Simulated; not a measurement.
Take the following structure.

```
Pt S
1.0
     3.76210    0.00000    0.00000
    -1.88105    3.25807    0.00000
     0.00000    0.00000    5.04777
Pt S
1 2
Direct
  0.00000 0.00000 0.00000
  0.33333 0.66667 0.25729
  0.66667 0.33333 0.74271
```

Summarise the structure in words.

Answer. It has the composition PtS₂. The symmetry is that of P-3m1 (No. 164), on a primitive hexagonal lattice. Type of structure: cadmium iodide (CdI₂, 1T) type. Counting shared atoms by their share gives 1 Pt, 2 S, or 3 atoms. Pt is linked to six S in a distorted octahedral arrangement at 2.53 Å. S is coordinated by three Pt in a trigonal pyramidal arrangement at 2.53 Å. The contacts within bonding distance build PtS2 layers parallel to (001).

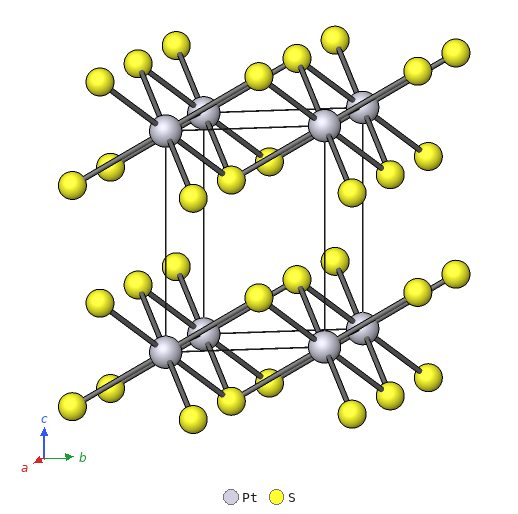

Shown here is a ball-and-stick view of the crystal, taken slightly off an axis. The wireframe shows the conventional unit cell. Periodic images bonded to atoms of the box are shown as well. Colours: platinum light grey, sulfur yellow.

It derives from a structure as deposited in the Crystallography Open Database. The cell was then strained or its atoms displaced on purpose. A calculation with the program used it as input.

At this level of theory the cell isn't at rest (stretched, at -13 GPa and forces up to 1.6 eV/Å), so its distances can differ from those at equilibrium, the more so the softer the solid.

Run time: the PBE single point behind this (3 atoms in its input) took 16 s on one thread (processor not recorded). The program was a development build.
